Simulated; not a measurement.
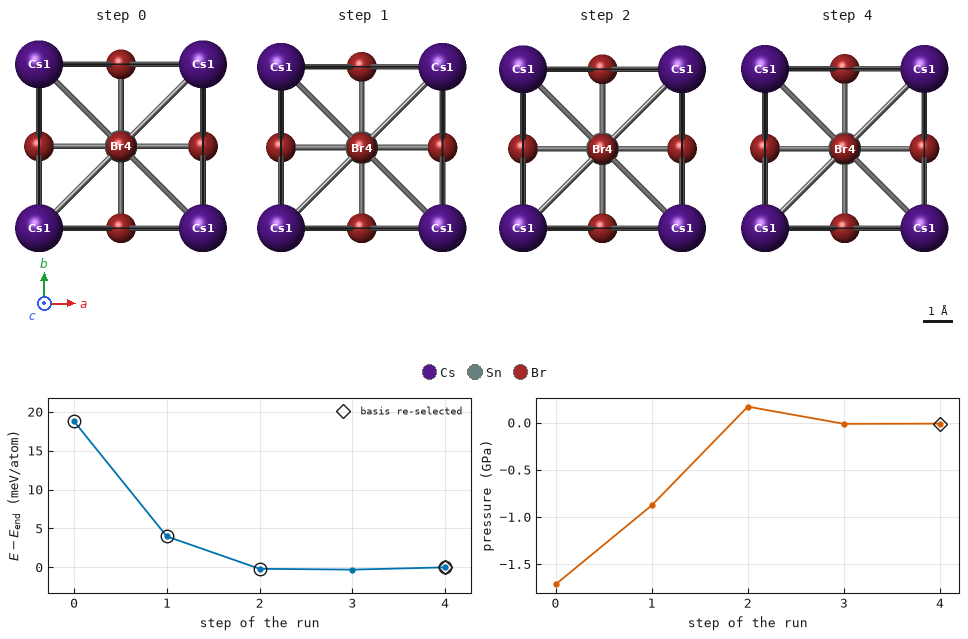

Frames of a relaxation of solid CsSnBr3 (set up in Pm-3m), marked on the history of the run. A ball-and-stick model of the cell of the calculation, seen along the c axis.

The run lets cell and atoms move.

All numbers below come from Kohn-Sham DFT of a periodic cell, PBEsol with D3(BJ), built-in PAW.

Input
```yaml
crystal:
  lattice:
    - [5.83900561, 0.0, 0.0]
    - [0.0, 5.83900561, 0.0]
    - [0.0, 0.0, 5.83900561]
  atoms:
    - { symbol: Cs, position: [0.0, 0.0, 0.0] }
    - { symbol: Sn, position: [0.5, 0.5, 0.5] }
    - { symbol: Br, position: [0.0, 0.5, 0.5] }
    - { symbol: Br, position: [0.5, 0.5, 0.0] }
    - { symbol: Br, position: [0.5, 0.0, 0.5] }
hamiltonian:
  xc: pbesol
  pseudopotentials: { kind: paw }
  dispersion: d3bj
kpoints:
  mp_grid: { grid: [5, 5, 5] }
scf:
  occupations: { method: fermi_dirac, width: 0.05 }
output:
  forces: true
  stress: true
relax:
  f_tol: 0.01
  max_steps: 40
  cell: { stress_tol: 0.05 }
```

Command:
```bash
dft run input.yaml --threads 2 --pin off --max-ram 5632MiB --backend cpu --events-out ev --progress --plain --runs-dir out
```

What happens along the run?

Answer. The energy falls by 18.8 meV per atom in 3 accepted moves (4 points after the start). All forces vanish by symmetry, so only the cell relaxes. Pressure: −1.71 GPa at the start and −0.01 GPa at the end. The SCF was repeated once at an unchanged geometry on a basis and grid sized afresh for the cell, which shifted the energy by 0.3 meV per atom at most. The atoms keep their places relative to the cell (all moves are under 0.005 Å). Cell: a = b = c 5.839 → 5.677 Å (−2.8 %). Volume −8.1 %. Among the contacts that change: Br–Cs 4.129 → 4.014 Å, Br–Sn 2.920 → 2.838 Å. The space group stays Pm-3m (No. 221). Cost: 4.5 s on 2 threads of Intel(R) Xeon(R) 6975P-C (Granite Rapids) (shared host), peak memory 0.5 GiB. Energy changes below include the shifts from bases selected anew. From step 0 to 1: volume −4.5 %, energy −14.8 meV per atom. From step 1 to 2: volume −4.5 %, energy −4.2 meV per atom. From step 2 to 4: volume +0.7 %, energy +0.2 meV per atom.
